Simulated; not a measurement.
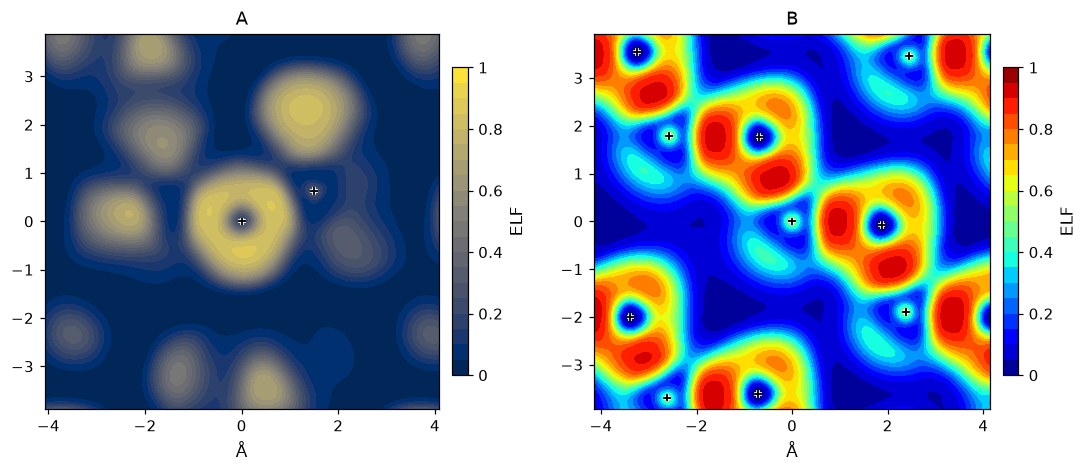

The electron localisation function of 2 systems, each on a plane through atoms (crosses mark nuclei in the plane).

These are results of DFT PBE, scalar-relativistic, plane waves, PAW, not measurements.

System 1: SiO$_{2}$, the (111) plane of the conventional cell. Space group P3₁21.

```cif
data_structure
_symmetry_space_group_name_H-M 'P 1'
_symmetry_Int_Tables_number 1
_cell_length_a 5.0224
_cell_length_b 5.0224
_cell_length_c 5.5105
_cell_angle_alpha 90.000
_cell_angle_beta 90.000
_cell_angle_gamma 120.000
_cell_volume 120.38
loop_
_atom_site_label
_atom_site_type_symbol
_atom_site_fract_x
_atom_site_fract_y
_atom_site_fract_z
_atom_site_occupancy
Si1 Si 0.00002 0.52324 0.66667 1
Si2 Si 0.47678 0.47677 0.00000 1
Si3 Si 0.52325 0.00001 0.33333 1
O1 O 0.58547 0.74470 0.20506 1
O2 O 0.41455 0.15923 0.12828 1
O3 O 0.15924 0.41454 0.87172 1
O4 O 0.25534 0.84079 0.53840 1
O5 O 0.74471 0.58546 0.79494 1
O6 O 0.84080 0.25533 0.46160 1
```

System 2: Si$_{16}$C$_{17}$ (cell with a defect), the (001) plane of the calculation cell. 

```xyz
33
Lattice="4.3797 -4.3797 4.3797 4.3797 4.3797 -4.3797 -4.3797 4.3797 4.3797" Properties=species:S:1:pos:R:3 pbc="T T T"
Si    1.1498   -1.0995    3.2314
Si    5.5802    0.9883    1.0906
Si    5.4118   -1.0766    3.2714
Si    3.2306    5.4332   -1.0593
Si    1.0388    1.1176    1.1492
Si    3.8297    3.0587    0.9815
Si    3.2527    1.1560    3.2243
Si   -3.2187    3.2853    3.3350
Si    3.2552   -1.0963    5.4797
Si    0.9887    5.5009    1.0846
Si    1.0198    3.2286    3.2745
Si    3.2534    5.4179    3.2379
Si    1.1366    1.1255    5.4973
Si    3.2821    3.2664    5.4762
Si    3.3175    1.1247   -1.0298
Si    3.2733   -1.1101    1.1143
C     0.0995    0.0211    4.3475
C     4.6394    2.0579    2.2464
C     4.3114    0.0140    4.3558
C     2.1830    6.5418    0.0531
C    -0.1336    2.1490    2.2203
C     1.9506    4.4098    2.1902
C     2.1837    2.2076    4.3811
C     4.3622    4.3511    4.3653
C    -2.1758    4.4209    2.2409
C     4.3548    2.2177   -2.1687
C     4.3613   -0.0222    0.0540
C     6.5728    2.1603   -0.0293
C    -0.0175    2.1625    6.5667
C     2.2164    4.3025   -2.1667
C     2.0746    2.2884    0.0820
C     2.1889    0.0137    2.1598
C     2.2362    3.0173    1.5812
```

**Which map belongs to which system?**

Panel A is system 1, SiO$_{2}$: the plane holds Si and O. Si–O (1.63 Å): the ELF peaks at about 0.85 between the atoms (a short, strongly polar bond). Panel B is system 2, Si$_{16}$C$_{17}$: the plane holds Si and C.

Wall times: PBE cell relaxation (9 atoms), 17 s on 4 threads of Intel Xeon 6975P-C (Granite Rapids); PBE relaxation (33 atoms), 1.7 min on 4 threads of AMD EPYC 7R43 (Zen 3). Launch command of the longer: `dft run input.yaml --threads 4 --pin off --max-ram 10240MiB --backend cpu --events-out ev --progress --plain --runs-dir out`. The times give a sense of scale, and aren't a controlled comparison. The hosts were shared with other jobs. The program was a development build.
